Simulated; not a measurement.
# Energy of MgPd3 along an even scaling of the cell

System: MgPd3 (Pm-3m, 4 atoms in the cell).
Method: Kohn-Sham DFT of a periodic cell, PBE, built-in PAW, no spin polarisation.

The 7 runs differ only in the geometry, by an even scaling of the cell at fixed fractional positions. The structure derives from a Materials Project entry.

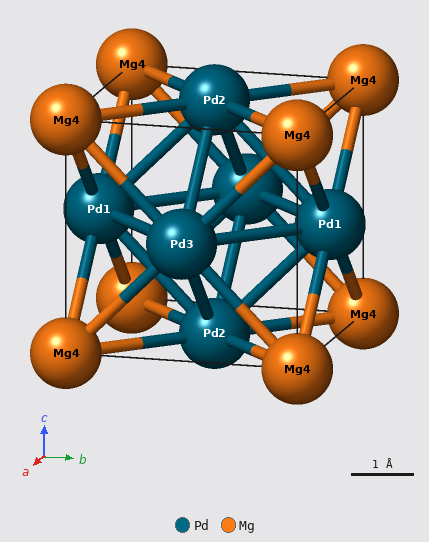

Figure 1. The structure of run 4 (ball-and-stick view of the cell of the calculation, seen slightly off an axis; atoms are numbered from 1 in the order of the input).

## Input of run 4
```yaml
crystal:
  lattice:
    - [3.93603295, 0.0, 0.0]
    - [0.0, 3.93603295, 0.0]
    - [0.0, 0.0, 3.93603295]
  atoms:
    - { symbol: Pd, position: [0.5, 0.0, 0.5] }
    - { symbol: Pd, position: [0.5, 0.5, 0.0] }
    - { symbol: Pd, position: [0.0, 0.5, 0.5] }
    - { symbol: Mg, position: [0.0, 0.0, 0.0] }
hamiltonian:
  xc: pbe
  pseudopotentials: { kind: paw }
kpoints:
  mp_grid: { grid: [7, 7, 7] }
scf:
  occupations: { method: fermi_dirac, width: 0.05 }
output:
  forces: true
  stress: true
  eigenvalues: true
```

Command:
```bash
dft run input.yaml --threads 2 --pin off --max-ram 5120MiB --backend cpu --events-out ev --progress --plain --runs-dir out
```

Run 2 differs from it as follows:
```diff
-    - [3.93603295, 0.0, 0.0]
-    - [0.0, 3.93603295, 0.0]
-    - [0.0, 0.0, 3.93603295]
+    - [3.8828367945, 0.0, 0.0]
+    - [0.0, 3.8828367945, 0.0]
+    - [0.0, 0.0, 3.8828367945]
```

## Results, with one run withheld

```tsv
run	volume per atom (Å³)	free energy per atom, from the lowest run given (meV)	pressure (GPa)
1	14.330	52.48	14.13
2	14.635	?	?
3	14.940	13.53	6.63
4	15.245	3.97	3.50
5	15.549	0.00	0.72
6	15.854	1.03	−1.75
7	16.159	6.48	−3.94
```

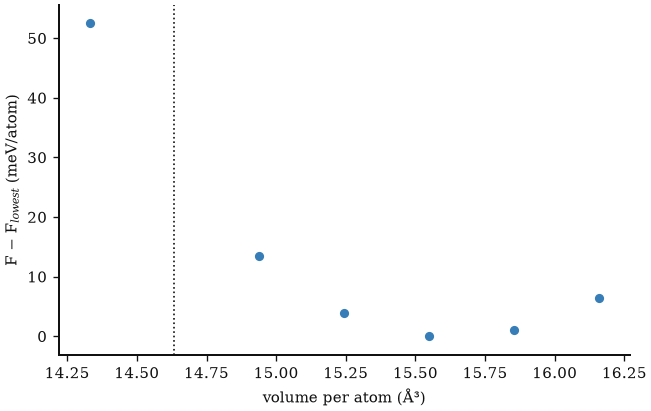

Figure 2. Free energy per atom of the runs given; the dotted line marks run 2.

Estimate the energy of run 2 from the others.

A cubic polynomial in V^(−2/3) (the Birch–Murnaghan form), fitted to the 6 runs given, misses them by at most 0.01 meV per atom. With x = V^(−2/3) − 0.16207 Å⁻², it reads F = 2.3778 + 2407.3 x + 5.6952e+05 x² + 1.8956e+06 x³ (meV per atom). At run 2 it gives 29.44 meV per atom, and the run itself gives 29.44. The slope of the fit gives a pressure −dF/dV of 10.15 GPa there, and the run prints 10.16 GPa. The fit has its minimum at 15.635 Å³ per atom, where V d²F/dV² gives 130 GPa: the bulk modulus at this level, since symmetry fixes the shape and the positions.

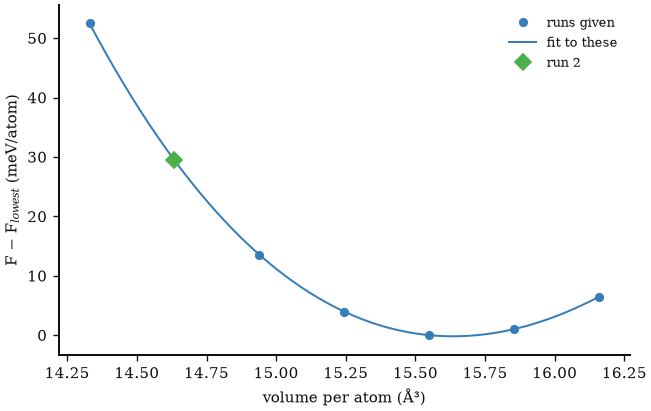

Figure 3. The fit and the withheld run.

## Output, shortened to warnings, some set-up lines, iterations and results (run 2)
```
Basis set: ecut = 420 eV, 1189 PW (Γ), exchange–correlation on 54×54×54 points (8 copies of the dense FFT grid, shifted against one another)
Symmetry: 48 space group operations
k-points: 20 of 343
Initial density: superposition of atomic densities (neutral atoms: chi_scale 0, normalization atom), corrected by the library's trained network
[...]
SCF iter   1: F=—  HF=-22844.140638 eV  |F-HF|=—  |Δ(HF+E_count)|=         —  Δρ=5.26e-3  dr2=4.68e-3  ethr=1.77e-3  ⟨swp⟩=6.2  Hψ=3018  notcnv=0  defer=1
SCF iter   2: F=—  HF=-22844.140621 eV  |F-HF|=—  |Δ(HF+E_count)|=   1.72e-5  Δρ=2.61e-3  dr2=9.45e-4  ethr=7.31e-6  ⟨swp⟩=1.3  Hψ=989  notcnv=0  defer=8
SCF iter   3: F=—  HF=-22844.140594 eV  |F-HF|=—  |Δ(HF+E_count)|=   2.68e-5  Δρ=3.77e-4  dr2=6.28e-5  ethr=1.48e-6  ⟨swp⟩=1.4  Hψ=805  notcnv=0  defer=8
SCF iter   4: F=—  HF=-22844.140592 eV  |F-HF|=—  |Δ(HF+E_count)|=   2.62e-6  Δρ=1.06e-4  dr2=1.34e-5  ethr=9.81e-8  ⟨swp⟩=1.6  Hψ=887  notcnv=0  defer=8
SCF iter   5: F=—  HF=-22844.140587 eV  |F-HF|=—  |Δ(HF+E_count)|=   4.27e-6  Δρ=2.56e-5  dr2=4.93e-7  ethr=2.09e-8  ⟨swp⟩=2.1  Hψ=1050  notcnv=0  defer=8
SCF iter   6: F=-22844.140587 eV  HF=-22844.140587 eV  |F-HF|=3.47e-8  |Δ(HF+E_count)|=   8.68e-8  Δρ=7.17e-6  dr2=3.72e-8  ethr=1.56e-10  ⟨swp⟩=7.0  Hψ=2968  notcnv=0
SCF 1 converged in 6 iterations: F = -22844.140587 eV  dr2 = 3.72e-8
SCF converged after 6 iterations
Free energy (F): -22844.140587 eV
Harris-Foulkes:  -22844.140587 eV  (|F-HF|=3.47e-8)
Internal energy: -22844.101989 eV  (E = F + TS)
E sigma→0 (E₀):  -22844.121288 eV
Entropy (-TS):   -0.038598 eV (-9.649 meV/atom)
Fermi energy:    17.375067 eV
--- Per-component energies (eV) ---
  E_band       = -775.599155
  E_kinetic    = 1625.674645
  E_local      = -7001.380375  (includes V_loc(G=0)·N_el)
  E_nonlocal   = 745.762438
  E_hartree    = 2774.397337
  E_xc         = -538.686377
  E_vxc        = -677.178290  (∫ρ·V_xc dr)
  E_paw        = -11543.580377  (= ΣΔE_a)
  E_vpaw       = -1017.281750  (= ΣTr[D̂ρ^β])
  E_aug_tail   = 0.000655  (compensation charges beyond the density's cutoff)
  E_ewald      = -8906.289935
  E_smearing   = -0.038598  (= −TS)
  E_closure    = -0.000000  (closes the sum)
  Σ components = -22844.140587   (vs F -22844.140587, Δ=0.00e0)
--- Forces (eV/Å), atoms counted from 1 ---
  atom   1  Pd    -0.00000000    -0.00000000    -0.00000000
  atom   2  Pd    -0.00000000     0.00000000    -0.00000000
  atom   3  Pd     0.00000000    -0.00000000     0.00000000
  atom   4  Mg    -0.00000000    -0.00000000     0.00000000
  max |Σ_I F_I| component: 6.92e-29 eV/Å
--- Stress (GPa, compression-positive) ---
       10.155590       0.000000       0.000000
        0.000000      10.155590       0.000000
        0.000000       0.000000      10.155590
  P = ⅓ Tr σ = 10.1556 GPa (101.556 kbar)
```

Timing: 7 timed runs behind this (PBE single point; inputs of 4 atoms) took 1.3 to 1.7 s of wall time each (median 1.4 s), on 2 threads of Arm Neoverse V1. The hosts were shared, so the times are rough. The program was a development build.
